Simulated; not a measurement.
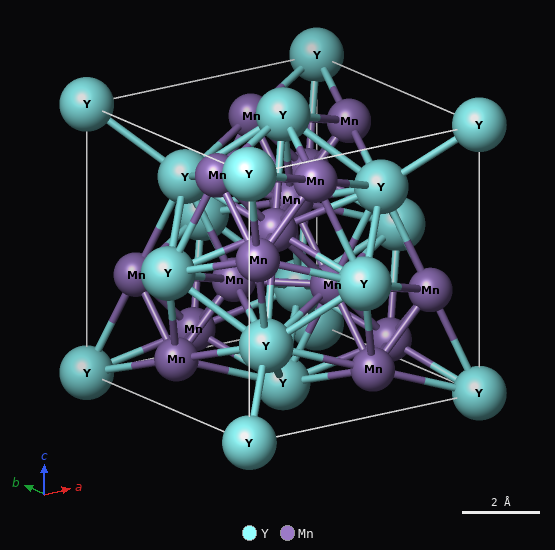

Ball-and-stick drawing of the structure, looking from a general direction. The edges of the conventional unit cell are marked.

Caption:

The solid is YMn₂. Its lattice is face-centred cubic, its space group Fd-3m (No. 227). Among the common structure types it is cubic Laves phase (C15, MgCu₂ type). In the cell are 8 Y, 16 Mn, which makes 8 formula units. About every Y there are twelve Mn and four Y (about 3.0 Å to Mn, 3.2 Å to Y). Mn is coordinated by six Y and six Mn (about 3.0 Å to Y, 2.6 Å to Mn). The bonds build a three-dimensional framework.

Origin of the cell: a structure based on an entry of the Crystallography Open Database. The cell was then strained or its atoms displaced on purpose. It was run through an electronic-structure code as a DFT input.

At this level of theory the run's own cell isn't at rest (stretched, at -12 GPa), so its distances can differ from those at equilibrium, the more so the softer the solid.

Cost: a run of the PBEsol single point behind this (6 atoms in its input) took 4.1 min on one thread of Arm Neoverse V1, with a peak memory of 1.2 GiB. The host was shared with other jobs. The program was a development build.
